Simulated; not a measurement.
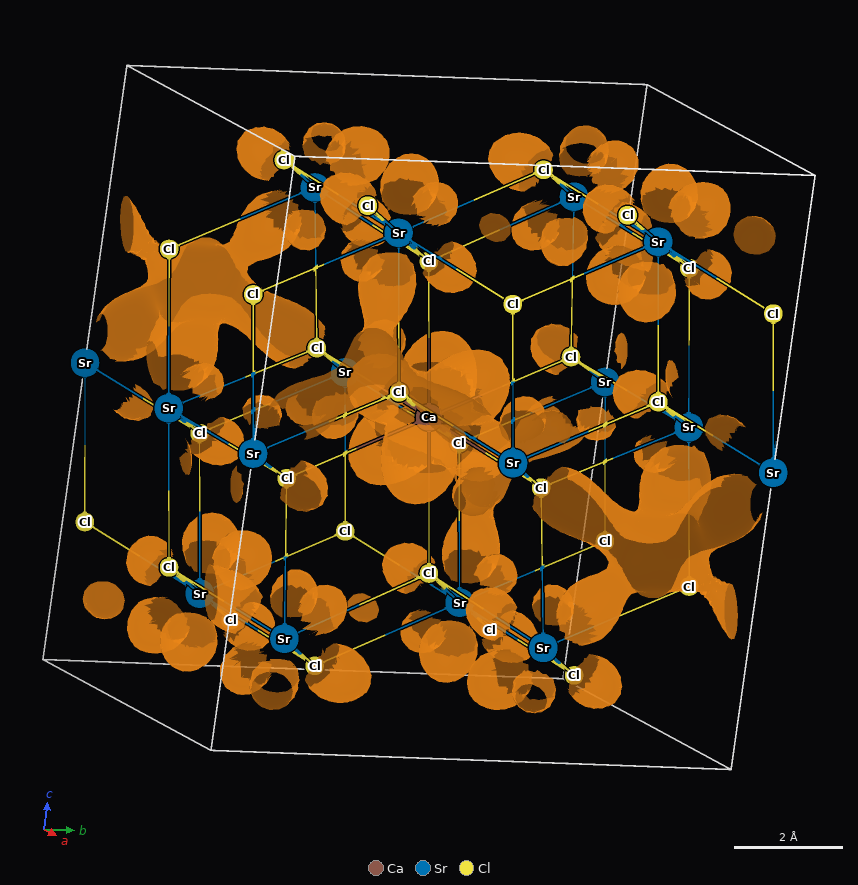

*Ca on a strontium site in SrCl2 (36-site supercell, charge −1 at the neutral defect's positions). Change of density from the neutral defect, for each electron added, positive where density is gained: orange surfaces at +0.002, none at −0.002 1/Å³, in the supercell (defect at the centre) seen slightly off an axis (the regions close to the nuclei are left out). Cores are masked to 1.0 Å (Ca), 1.0 Å (Sr) and 0.7 Å (Cl).*

Host space group Fm-3m; k mesh 2×2×2, Gaussian smearing of 0.05 eV; spin-polarised; the charge is compensated by a uniform background, with no correction for the cell's size. The defect started at one place with small seeded moments; other sites and spin states weren't tried.

Method: DFT PBE, scalar-relativistic, plane waves, PAW.

Core electrons are frozen (PAW), so the fields are smoothed inside the atomic spheres.

Q: Where does the charge come from or go?

A: The map is the change of the whole density, so it holds the host's screening as well as the carrier: under 10 % of it stands above the even share that like atoms far from the site hold, and about 30 % lies on the nine atoms within 3.0 Å of the site, out of 36.
- Shares are sums over atomic cells sized by the Bader volumes.
- Neither charge state keeps a moment in this calculation; in the one with an odd electron count both spins share partly filled bands, which isn't shown to be the ground state.
- The charged cell has no gap at its Fermi level and the moment changes by less than the charge: the charge is exchanged largely with partly filled bands or levels, so in this small cell it isn't a clean charge state of the defect, whatever the isolated defect does.

Timing: 4 timed runs behind this (inputs of 36 atoms) took 15 s to 2.6 min of wall time each, on 4 threads of Arm Neoverse V2. Launch command: `dft run input.yaml --threads 4 --pin off --max-ram 10240MiB --backend cpu --events-out ev --progress --plain --runs-dir out`. The machines were shared with other jobs. The program was a development build.
